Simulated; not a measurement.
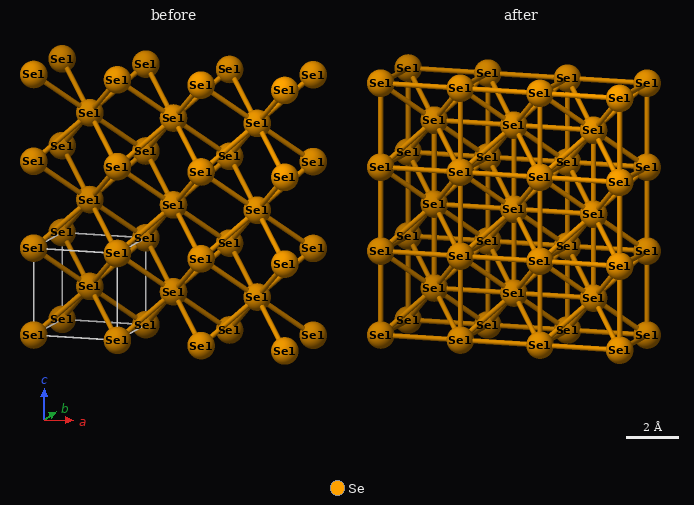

Left: a symmetric starting cell of Se. Right: the same structure after one change, at the same scale. Style: ball-and-stick. Shown: the conventional cell (2 times the calculation's cell), repeated 3 × 1 × 3 with one cell outlined, slightly off an axis. Lengths and directions refer to the drawn axes.

Level of theory: DFT PBEsol, scalar-relativistic, plane waves, PAW. (plane-wave cutoff 420 eV; k-point mesh 16 × 16 × 16; occupations gaussian; smearing width 0.1 eV; no spin polarisation)

Which change leads from the left to the right?

Answer. The cell is strained by −4.8 % along a and −3.3 % across it (volume −11.1 %), the atoms keeping their fractional coordinates. No relaxation follows. The starting cell wasn't computed here and needn't be at equilibrium, so the pressure needn't be due to the change alone.

What does the change do?

Answer. Some distances before and after: Se–Se 3.407 → 3.242 to 3.293 Å, Se–Se 2.950 → 2.837 Å. The space group (tolerance 0.01 Å) goes from Im-3m (No. 229) to I4/mmm (No. 139). The pressure is 9.4 GPa (not all of it need come from the change, since the unchanged cell can be under pressure at this level too). The principal stresses (compression positive) are 9.3 GPa along a and 9.5 GPa across it. All forces vanish by symmetry.

Cost: the PBEsol single point behind this took 8.3 s of wall time on one thread (processor not recorded). Command: `dft run input.yaml --threads 1 --pin off --max-ram 1331MiB --backend cpu --events-out ev --progress --plain --runs-dir out`. The program was a development build.
